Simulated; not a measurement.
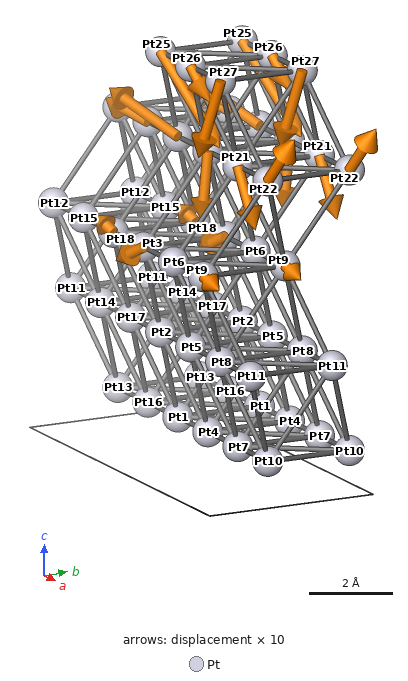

A constrained relaxation of a slab of composition Pt (cut from the Fm-3m phase). The starting structure is drawn; orange arrows show the displacements, 10 times their true length.

The picture is a ball-and-stick view of the 1 × 2 repeat of the cell, outlined in the plane, without the vacuum (origin shifted), seen slightly off an axis.

Case: stripe over 3 of 6 cells, two steps. 12 atoms are held fixed.

Computed with DFT PBE, scalar-relativistic, plane waves, PAW.

Input file:
```yaml
crystal:
  lattice:
    - [16.843767016, 0.0, 0.0]
    - [-1.4036472513, 2.4311883552, 0.0]
    - [0.0, 0.0, 21.1685854523]
  atoms:
    - { symbol: Pt, position: [0.0, 0.0, 0.0708597182] }
    - { symbol: Pt, position: [0.0555555556, 0.6666666667, 0.1791402818] }
    - { symbol: Pt, position: [0.1111111111, 0.3333333333, 0.2874208454] }
    - { symbol: Pt, position: [0.1666666667, 0.0, 0.0708597182] }
    - { symbol: Pt, position: [0.2222222222, 0.6666666667, 0.1791402818] }
    - { symbol: Pt, position: [0.2777777778, 0.3333333333, 0.2874208454] }
    - { symbol: Pt, position: [0.3333333333, 0.0, 0.0708597182] }
    - { symbol: Pt, position: [0.3888888889, 0.6666666667, 0.1791402818] }
    - { symbol: Pt, position: [0.4444444444, 0.3333333333, 0.2874208454] }
    - { symbol: Pt, position: [0.5, 1.0, 0.0708597182] }
    - { symbol: Pt, position: [0.5555555556, 0.6666666667, 0.1791402818] }
    - { symbol: Pt, position: [0.6111111111, 0.3333333333, 0.2874208454] }
    - { symbol: Pt, position: [0.6666666667, 0.0, 0.0708597182] }
    - { symbol: Pt, position: [0.7222222222, 0.6666666667, 0.1791402818] }
    - { symbol: Pt, position: [0.7777777778, 0.3333333333, 0.2874208454] }
    - { symbol: Pt, position: [0.8333333333, 1.0, 0.0708597182] }
    - { symbol: Pt, position: [0.8888888889, 0.6666666667, 0.1791402818] }
    - { symbol: Pt, position: [0.9444444444, 0.3333333333, 0.2874208454] }
    - { symbol: Pt, position: [0.0, 0.0, 0.395701409] }
    - { symbol: Pt, position: [0.1666666667, 0.0, 0.395701409] }
    - { symbol: Pt, position: [0.3333333333, 0.0, 0.395701409] }
    - { symbol: Pt, position: [0.5, 0.0, 0.395701409] }
    - { symbol: Pt, position: [0.6666666667, 0.0, 0.395701409] }
    - { symbol: Pt, position: [0.8333333333, 0.0, 0.395701409] }
    - { symbol: Pt, position: [0.0555555556, 0.6666666667, 0.5039819725] }
    - { symbol: Pt, position: [0.2222222222, 0.6666666667, 0.5039819725] }
    - { symbol: Pt, position: [0.3888888889, 0.6666666667, 0.5039819725] }
basis:
  ecutwfc: 420
kpoints:
  mp_grid: { grid: [2, 12, 1] }
hamiltonian:
  xc: pbe
scf:
  occupations: { method: gaussian, width: 0.1 }
output:
  forces: true
  eigenvalues: true
  populations: true
  write_density: true
  write_potential: true
  elf: true
  volumetric_format: npy
relax:
  adjacent_minimum: "off"
  f_tol: 0.02
  max_steps: 45
  constraints: [{ sites: [0, 1, 3, 4, 6, 7, 9, 10, 12, 13, 15, 16] }]
efield:
  axis: 3
  dipole_correction: true
  ramp_width: 0.04
```

Command:
```bash
dft run input.yaml --threads 4 --pin off --max-ram 11264MiB --backend cpu --events-out ev --progress --plain --runs-dir out
```

Q: What did the optimiser do to the structure, and how much energy did it gain?

A: The energy falls by 0.482 eV per cell of the calculation in 5 geometry steps. Largest force component left free by the constraints: 0.75 eV/Å at the start, 0.0096 eV/Å at the end. The largest move is that of Pt25, 0.30 Å at 43° to the normal (−c side). The lattice vectors keep their values. Near-neighbour distances that change, for instance: Pt19–Pt20 2.807 → 3.008 Å, Pt3–Pt19 2.807 → 3.003 Å, Pt20–Pt25 2.807 → 2.647 Å, Pt22–Pt27 2.807 → 2.673 Å. The run took 10 min on 4 threads of Intel(R) Xeon(R) Platinum 8375C CPU @ 2.90GHz (Ice Lake), on a shared host, peak memory 5.3 GiB.
